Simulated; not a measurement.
**TiO: density, localisation and related maps**

Input

```
crystal:
  lattice:
    - [2.8516080131, 0.0, 0.0]
    - [-1.4258040066, 2.469564981, 0.0]
    - [0.0, 0.0, 5.567503]
  atoms:
    - { symbol: Ti, position: [0.3333333333, 0.6666666667, 0.25] }
    - { symbol: Ti, position: [0.6666666667, 0.3333333333, 0.75] }
    - { symbol: O, position: [0.0, 0.0, 0.0] }
    - { symbol: O, position: [0.0, 0.0, 0.5] }
basis:
  ecutwfc: 420
kpoints:
  mp_grid: { grid: [24, 24, 12] }
hamiltonian:
  xc: pbesol
scf:
  occupations: { method: gaussian, width: 0.1 }
output:
  forces: true
  stress: true
  eigenvalues: true
  write_density: true
  write_potential: true
  elf: true
  volumetric_format: npy
```

Run with:

```sh
dft run input.yaml --threads 1 --pin off --max-ram 2560MiB --backend cpu --events-out ev --progress --plain --runs-dir out
```

Below, planes, directions and counts refer to the conventional cell (a = 2.85 Å, b = 2.85 Å, c = 5.57 Å, α = 90.00°, β = 90.00°, γ = 120.00°).

Space group P6₃/mmc; a cell that goes back to a database of computed crystals (as listed there, or changed since), not necessarily the ambient phase; computed pressure about −10 GPa in this cell; computed without spin polarisation.

All numbers below come from DFT PBEsol, scalar-relativistic, plane waves, PAW.

The density is the valence pseudo-density of a PAW calculation; it isn't the true density close to the nuclei.

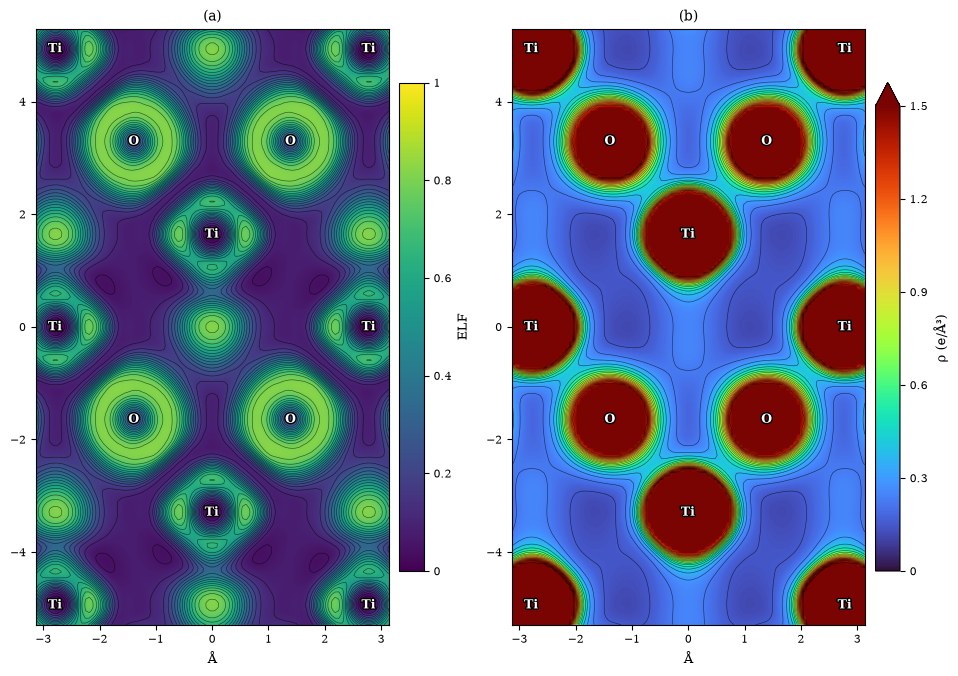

Figure 1. (a) ELF; (b) valence charge density (pseudo) on the (110) plane of the conventional cell.

What does the map show?

Answer.
- Atoms in the plane: Ti and O.
- Ti–O (2.16 Å): ρ is about 0.41 e/Å³ halfway; the ELF peaks at about 0.80 in the valence shell of O, 0.6 Å from its nucleus, and is about 0.10 at the midpoint; no shared electron pair shows on this line.
- Between the atoms the lowest density in this plane is 0.12 e/Å³.
- The ELF has a maximum of about 0.80 in the space between the atoms, on no atom or two-centre bond.
- The features right at Ti lie inside the PAW spheres, where the map follows smoothed inner orbitals and isn't to be read closely.

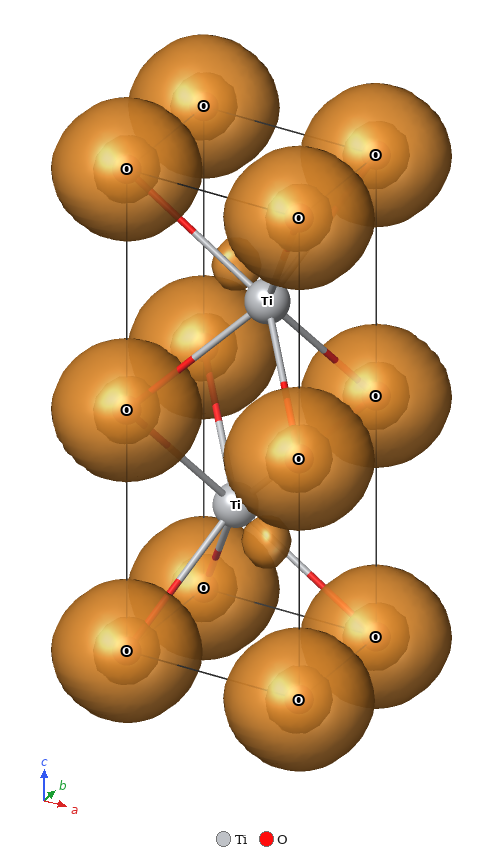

Figure 2. Isosurface of the electron localisation function at 0.7 (orange), seen slightly off an axis. Core shells and regions of very low density are left out. Sticks mark near contacts.

Where are the electrons localised?

Answer. At this value the surface marks out two regions wrapped around O (the valence shell of each) and two pockets between the atoms, centred on no nucleus (multi-centre or interstitial), counted in one cell of 4 atoms. Any copies at cell faces, edges or corners count once.


 Ti–Ti (2.85 Å): the ELF is about 0.25 at the midpoint (no shared electron pair shows on this line).

Does the calculation give a band gap?

Answer. It has no gap at the Fermi level in this calculation; for some compounds with open d or f shells that is a failure of the functional, or of the magnetic order tried, and not a property.

Time and hardware: the PBEsol single point behind this (4 atoms in its input) took 22 s on one thread of Arm Neoverse V2, with a peak memory of 0.53 GiB. The host was shared, and the program was a development build.
